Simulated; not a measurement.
System: InSe.

```
In Se
1.0
    11.89323    0.00000    0.03512
     0.00000    4.13853    0.00000
    -1.60811    0.00000    4.19917
In Se
4 4
Cartesian
  4.5461 2.0693 0.0947
  10.4927 0.0000 0.1123
  -0.2076 0.0000 4.1220
  5.7390 2.0693 4.1396
  0.8001 2.0693 2.6657
  6.7468 0.0000 2.6833
  3.5384 0.0000 1.5510
  9.4850 2.0693 1.5686
```

Space group C2/m.

Method: DFT PBE+D3(BJ), scalar-relativistic, plane waves, PAW.

> Predict the valence pseudo-density and electron localisation function between the atoms.

In–Se (2.69 Å): ρ at the midpoint is about 0.38 e/Å³; the ELF is about 0.50 at the midpoint.
In–In (2.81 Å): the density is about 0.33 e/Å³ at the midpoint; the ELF reaches about 0.55 near the midpoint.

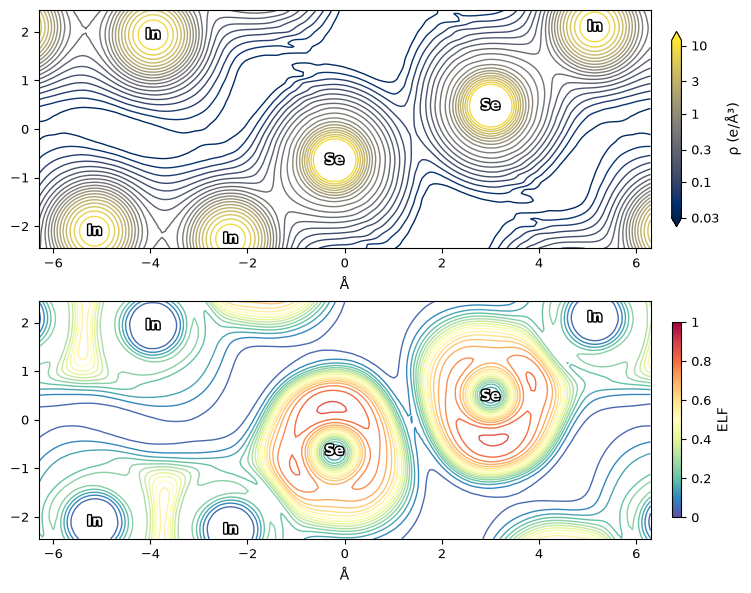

Computed valence pseudo-density and electron localisation function on the (010) plane of the conventional cell, in this order. 

The density is the valence pseudo-density of a PAW calculation; it isn't the true density close to the nuclei.

Run time: a run of the PBE+D3(BJ) cell relaxation behind this (4 atoms in its input) took 5.2 min of wall time on one thread of Intel Xeon at 2.5 GHz (Skylake/Cascade Lake), with a peak memory of 0.86 GiB. The host was shared, so the time is rough. The program was a development build.
